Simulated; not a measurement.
Consider Ta2Si.

```yaml
crystal:
  lattice:
    - [6.14568, 0.00000, 0.00000]
    - [0.00000, 6.14568, 0.00000]
    - [0.00000, 0.00000, 5.04048]
  atoms:
    - { symbol: Ta, position: [0.33703, 0.16297, 0.50000] }
    - { symbol: Ta, position: [0.83703, 0.66297, 0.00000] }
    - { symbol: Ta, position: [0.33703, 0.83703, 0.00000] }
    - { symbol: Ta, position: [0.83703, 0.33703, 0.50000] }
    - { symbol: Ta, position: [0.16297, 0.33703, 0.00000] }
    - { symbol: Ta, position: [0.66297, 0.83703, 0.50000] }
    - { symbol: Ta, position: [0.66297, 0.16297, 0.00000] }
    - { symbol: Ta, position: [0.16297, 0.66297, 0.50000] }
    - { symbol: Si, position: [0.00000, 0.00000, 0.25000] }
    - { symbol: Si, position: [0.50000, 0.50000, 0.75000] }
    - { symbol: Si, position: [0.00000, 0.00000, 0.75000] }
    - { symbol: Si, position: [0.50000, 0.50000, 0.25000] }
```

Space group I4/mcm; a structure from a database of computed crystals, not necessarily the ambient phase.

All numbers below come from an electronic-structure code, DFT PBE+D3(BJ)+ATM, scalar-relativistic, plane waves, PAW.

> What can the converged valence pseudo-density and electron localisation function tell about the bonding?

Si–Si (2.52 Å): ρ at the midpoint is about 0.39 e/Å³; the ELF peaks at about 0.65 between the atoms.

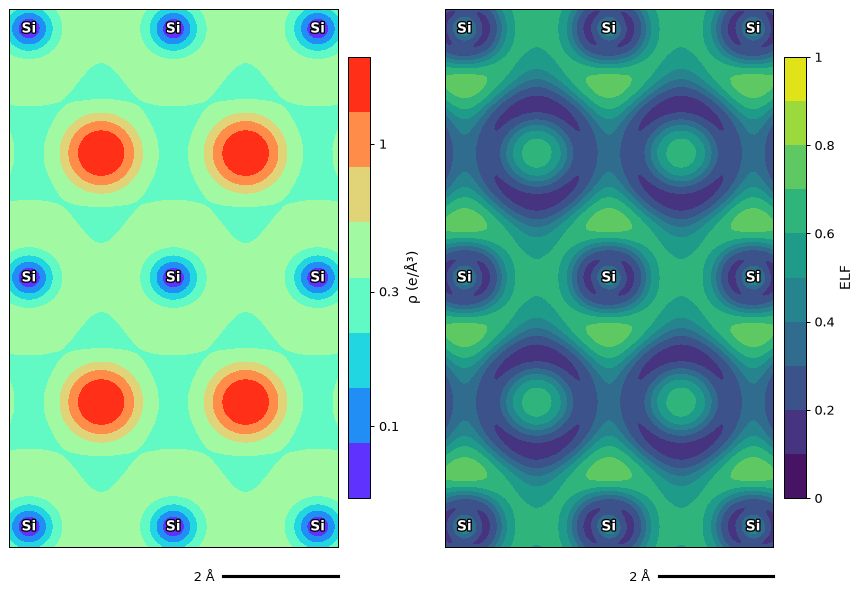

Computed valence pseudo-density and electron localisation function on the (11̄0) plane of the conventional cell, in this order. Atoms just off the plane (Ta, 0.8 Å away) can leave unmarked features too.

The density is the valence pseudo-density of a PAW calculation; it isn't the true density close to the nuclei.

Time and hardware: the PBE+D3(BJ)+ATM cell relaxation behind this (6 atoms in its input) needed 3.8 min of wall time on one thread of Arm Neoverse N1, with a peak memory of 0.54 GiB. The command was `dft run input.yaml --threads 1 --pin off --max-ram 2560MiB --backend cpu --events-out ev --progress --plain --runs-dir out`. The host was shared, and the program was a development build.
